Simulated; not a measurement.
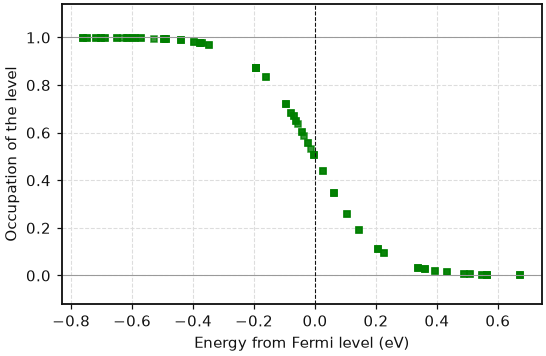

Occupations of the one-electron levels of the k mesh against their energy, from a run on TiAl, space group P-6m2, 2 atoms in the cell, with the program.

Q: Name the smearing function and its width.

A: Fermi-Dirac smearing with a width of 0.1 eV. The occupations stay between 0 and 1 and have long exponential tails; the slope at the Fermi level is 1/(4 × width).

Time and hardware: the run behind this (2 atoms in its input) took 8.6 s of wall time on one thread of Intel Xeon 6975P-C (Granite Rapids). The host was shared, and the program was a development build.
